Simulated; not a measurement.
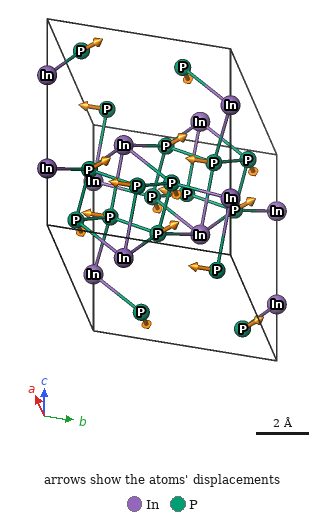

Phonons of a crystal of InP3, space group R-3m (No. 166), at the zone centre. The optical levels lie at 73 (×2), 81, 126, 132, 134 (×2), 145 (×2), 282 (×2), 294 (×2), 317, 339, 389, 406 (×4), 409 cm⁻¹. One mode is drawn. Displacements are drawn as orange arrows; their common scale and sign are arbitrary. The picture is a ball-and-stick view of the conventional cell (3 times the calculation's cell), seen from a free direction. Lengths and directions refer to the drawn axes.

The calculation used DFT LDA, scalar-relativistic, plane waves, PAW. Settings: plane-wave cutoff 420 eV; k-point mesh 6 × 6 × 6; occupations fermi dirac; smearing width 0.15 eV; no spin polarisation.

The frequencies depend somewhat on the k-mesh and the smearing.

> To which level does it belong?

The level at 389 cm⁻¹. This is the A₁u mode, optical level 11 of 13, counted from below (close levels taken together), silent by symmetry (neither infrared- nor Raman-active). The In atoms stay at rest; atoms of one kind move against one another, with no net shift of their sublattice; it stretches short P–P bonds (2.21 Å).

The LDA phonon run behind this needed 5.2 min of wall time on 4 threads of virtual AMD Turin (Zen 5), with a peak memory of 1.8 GiB. Launch command: `dft run input.yaml --threads 4 --pin off --max-ram 12288MiB --backend cpu --events-out ev --progress --plain --runs-dir out`. The host was shared, so the time is rough. The program was a development build.
